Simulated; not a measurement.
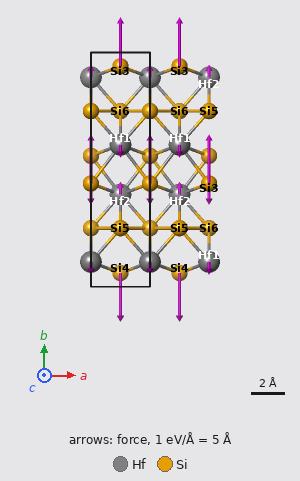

Starting geometry of solid HfSi₂ (set up in Cmcm) (coarse preliminary run) with the computed forces as purple arrows. A ball-and-stick model of the conventional cell (2 times the calculation's cell), repeated 2 × 1 × 1 with one cell outlined, seen along the c axis. Lengths and directions refer to the drawn axes.

All numbers below come from DFT PBEsol, scalar-relativistic, plane waves, PAW.

Input file:
```yaml
crystal:
  lattice:
    - [1.836, -7.285, 0.0]
    - [1.836, 7.285, 0.0]
    - [0.0, 0.0, 3.641]
  atoms:
    - { symbol: Hf, position: [0.894, 0.106, 0.75] }
    - { symbol: Hf, position: [0.106, 0.894, 0.25] }
    - { symbol: Si, position: [0.559, 0.441, 0.75] }
    - { symbol: Si, position: [0.441, 0.559, 0.25] }
    - { symbol: Si, position: [0.25, 0.75, 0.75] }
    - { symbol: Si, position: [0.75, 0.25, 0.25] }
basis:
  ecutwfc: 420
kpoints:
  mp_grid: { grid: [6, 6, 6] }
hamiltonian:
  xc: pbesol
scf:
  occupations: { method: gaussian, width: 0.1 }
output:
  forces: true
  stress: true
  eigenvalues: true
relax:
  adjacent_minimum: "off"
  f_tol: 0.05
  max_steps: 80
  cell: { stress_tol: 0.5 }
```

Launched with:
```bash
dft run input.yaml --threads 1 --pin off --max-ram 2560MiB --backend cpu --events-out ev --progress --plain --runs-dir out
```

What follows when this structure is relaxed?

It isn't relaxed: the largest force vector, on Si atoms, is 0.61 eV/Å. The atoms end up moving mostly along the starting forces (cosine between the two patterns 0.97). The largest moves relative to the cell, 0.050 Å, are those of Si3 and Si4. Si3 goes along +b. By element the largest moves are Si 0.050 Å, Hf 0.026 Å. Cell: a 3.672 → 3.670 Å (−0.1 %), b 14.570 → 14.300 Å (−1.9 %), c 3.641 → 3.629 Å (−0.3 %). Volume −2.2 %. Some distances before and after: Hf1–Hf2 3.585 → 3.488 Å, Hf1–Si3 3.025 → 2.929 Å, Si3–Si4 2.504 → 2.411 Å, Hf1–Si6 2.778 → 2.764 Å. The space group stays Cmcm (No. 63). The energy falls by 11.4 meV per atom in 4 accepted moves (6 points after the start). The largest force component goes from 0.61 to 0.0034 eV/Å. Pressure: −2.86 GPa at the start and −0.01 GPa at the end. The line search rejected the trial step at point 4 of the run, counted from 0. At 1 point the geometry stayed and the basis and grid were re-selected for the new cell (energy shift of 0.1 meV per atom at most each time).

Run time: a run of the PBEsol cell relaxation behind this (6 atoms in its input) took 3.7 min on one thread of Intel Xeon at 2.5 GHz (Skylake/Cascade Lake), with a peak memory of 0.49 GiB. The host was shared with other jobs. The program was a development build.
